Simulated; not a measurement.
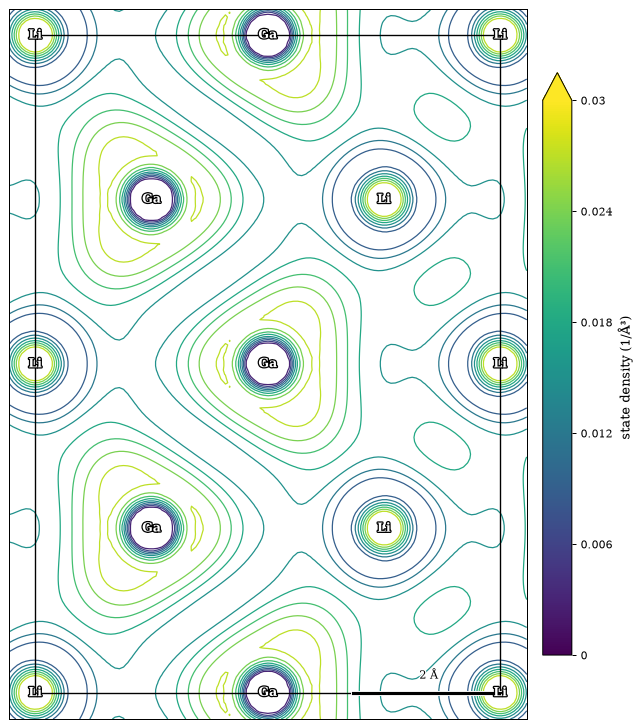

*LiGa. Density of the Kohn–Sham states from −0.25 to +0.25 eV about the Fermi level (the states at the Fermi level), scaled to one electron a cell: a map on the (011) plane of the conventional cell.*

Space group Fd-3m.

These are results of an electronic-structure code, DFT PBE, scalar-relativistic, plane waves, PAW, not measurements.

Core electrons are frozen (PAW), so the fields are smoothed inside the atomic spheres.

```xyz
16
Lattice="6.1690 0.0000 0.0000 0.0000 6.1690 0.0000 0.0000 0.0000 6.1690" Properties=species:S:1:pos:R:3 pbc="T T T"
Li    0.0000    0.0000    0.0000
Li    3.0845    3.0845    0.0000
Li    3.0845    0.0000    3.0845
Li    0.0000    3.0845    3.0845
Li    1.5422    1.5422    1.5422
Li    4.6267    4.6267    1.5422
Li    4.6267    1.5422    4.6267
Li    1.5422    4.6267    4.6267
Ga    3.0845    0.0000    0.0000
Ga    0.0000    3.0845    0.0000
Ga    0.0000    0.0000    3.0845
Ga    3.0845    3.0845    3.0845
Ga    4.6267    1.5422    1.5422
Ga    1.5422    4.6267    1.5422
Ga    1.5422    1.5422    4.6267
Ga    4.6267    4.6267    4.6267
```

### Which atoms and orbitals make up these states?

Löwdin projections on the PAW files' atomic orbitals give Ga 4p (45 %), Ga 4s (30 %) and Li 2s (25 %).
In space (atomic cells sized by Bader volumes) the density divides as Ga about 90 % and Li about 10 %.

The run took 5.8 s on 1 thread of Arm Neoverse N1, on a shared host, peak memory 0.34 GiB.
